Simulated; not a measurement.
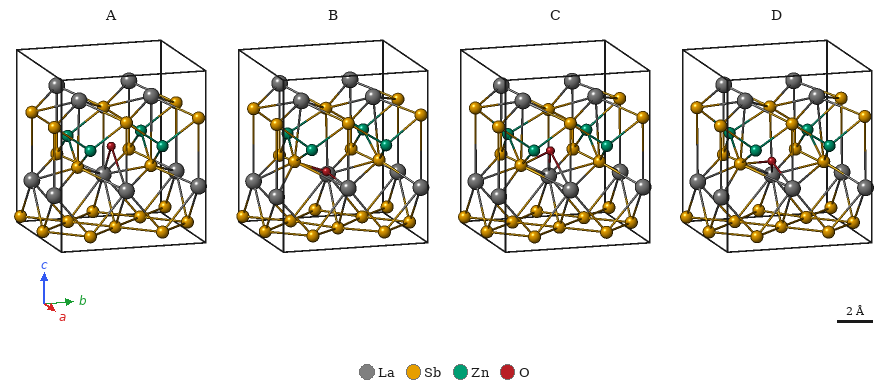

4 geometries from one relaxation of a defect cell of composition La8Zn4Sb16O, in shuffled order. Style: ball-and-stick. Shown: the cell of the calculation (origin shifted), slightly off an axis.

Atoms near the defect were shaken at random by about 0.05 Å in each direction, so part of the fall in energy undoes that.

Level of theory: DFT PBE, scalar-relativistic, plane waves, PAW. (plane-wave cutoff 420 eV; k-point mesh 3 × 3 × 2; occupations gaussian; smearing width 0.05 eV; mesh shifted by (0, 0, 0.5); no spin polarisation; atoms relaxed in a fixed cell; force threshold 0.03 eV/Å; at most 40 steps)

**Put them in the order of the run, from the start to the converged end.**

A, C, D, B. They are steps 0, 4, 8, 14, at +2.606 eV per cell of the calculation, +1.921 eV per cell of the calculation, +0.748 eV per cell of the calculation relative to the last. The atom that moves furthest is the O atom (1.62 Å along [1 −1 −2]). Largest moves by element: O 1.62 Å, Sb 0.50 Å, La 0.23 Å, Zn 0.22 Å. The cell stays as it was. Near-neighbour distances that change, for instance: La–O 3.591 → 2.262 Å, O–Sb 2.548 → 2.101 Å, La–Sb 4.009 → 3.647 Å, La–Sb 4.171 → 3.831 Å. Bond angles that change, for instance: Zn–Sb–Zn 110.0° → 98.6°, Sb–Zn–Sb 106.6° → 97.4°, Sb–Zn–Sb 106.7° → 97.6°. Over 13 accepted moves (14 points after the start) the energy falls by 2.606 eV per cell of the calculation. Largest force component: 0.84 eV/Å at the start, 0.022 eV/Å at the end. 1 step only repeated the SCF at the same geometry.

The PBE relaxation behind this (29 atoms in its input) took 6.6 min on 8 threads of Intel Xeon 6975P-C (Granite Rapids), with a peak memory of 6.3 GiB. Launch command: `dft run input.yaml --threads 8 --pin off --max-ram 14336MiB --backend cpu --events-out ev --progress --plain --runs-dir out`. The host was shared with other jobs. The program was a development build.
